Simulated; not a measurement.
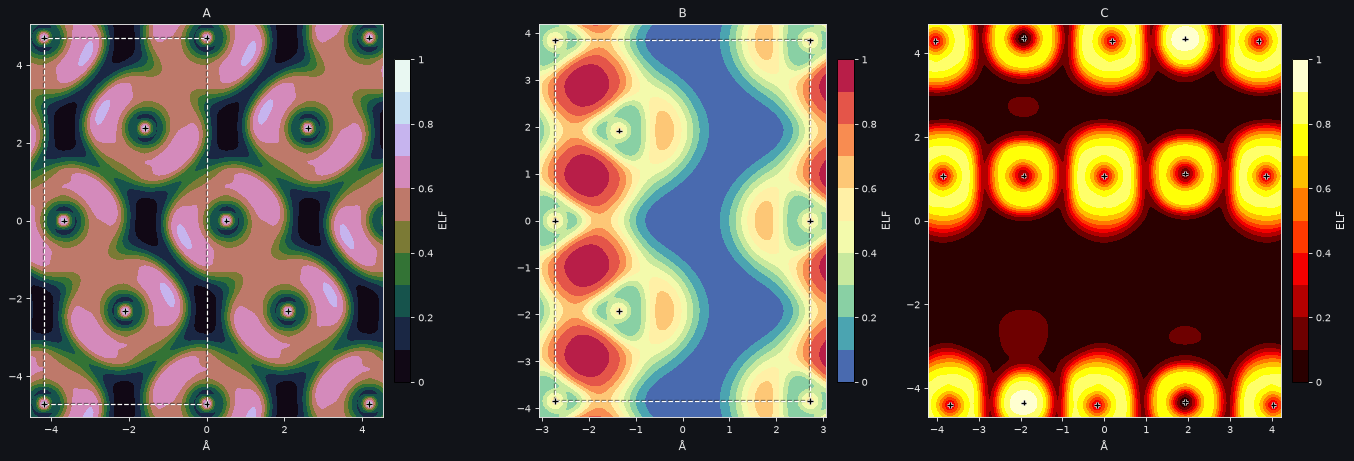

The electron localisation function of 3 systems, each on a plane through atoms (crosses mark nuclei in the plane).

All numbers below come from DFT PBEsol, scalar-relativistic, plane waves, PAW.

System 1: Ta$_{7}$CrO$_{20}$ (cell with a defect), the (101̄) plane of the calculation cell. Spin-polarised.

System 2: I, the (100) plane of the conventional cell. Space group Cmce; computed pressure about 4 GPa in this cell.

System 3: Si, the (011) plane of the conventional cell. Space group Fd-3m; a structure from a database of computed crystals, not necessarily the ambient phase.

```xyz
8
Lattice="5.4338 0.0000 0.0000 0.0000 5.4338 0.0000 0.0000 0.0000 5.4338" Properties=species:S:1:pos:R:3 pbc="T T T"
Si    4.0754    1.3585    1.3585
Si    1.3585    4.0754    1.3585
Si    1.3585    1.3585    4.0754
Si    4.0754    4.0754    4.0754
Si    2.7169    0.0000    0.0000
Si    0.0000    2.7169    0.0000
Si    0.0000    0.0000    2.7169
Si    2.7169    2.7169    2.7169
```

> Match each panel to its system.

Panel A is system 2, I: the plane holds I. I–I (2.81 Å): the ELF reaches about 0.55 near the midpoint. Panel B is system 3, Si: the plane holds Si. Si–Si (2.35 Å): the ELF peaks at about 0.95 between the atoms: localised, covalent bonding. Panel C is system 1, Ta$_{7}$CrO$_{20}$: the plane holds Cr, Ta and O. Cr–O (1.76 Å): the ELF peaks at about 0.80 in the valence shell of O, 0.5 Å from its nucleus, and is about 0.25 at the midpoint: no localised pair shows between them.

Cost: 3 timed runs behind this (inputs of 2 to 28 atoms) needed 1.1 to 59 s of wall time each, on 1 to 4 threads of Arm Neoverse V2 or Intel Xeon 6975P-C (Granite Rapids). Of these: PBEsol cell relaxation (2 atoms), 1.1 s on 4 threads; PBEsol relaxation (28 atoms), 20 s on 4 threads. This isn't a like-for-like benchmark. The hosts were shared, so the times are rough. The program was a development build.
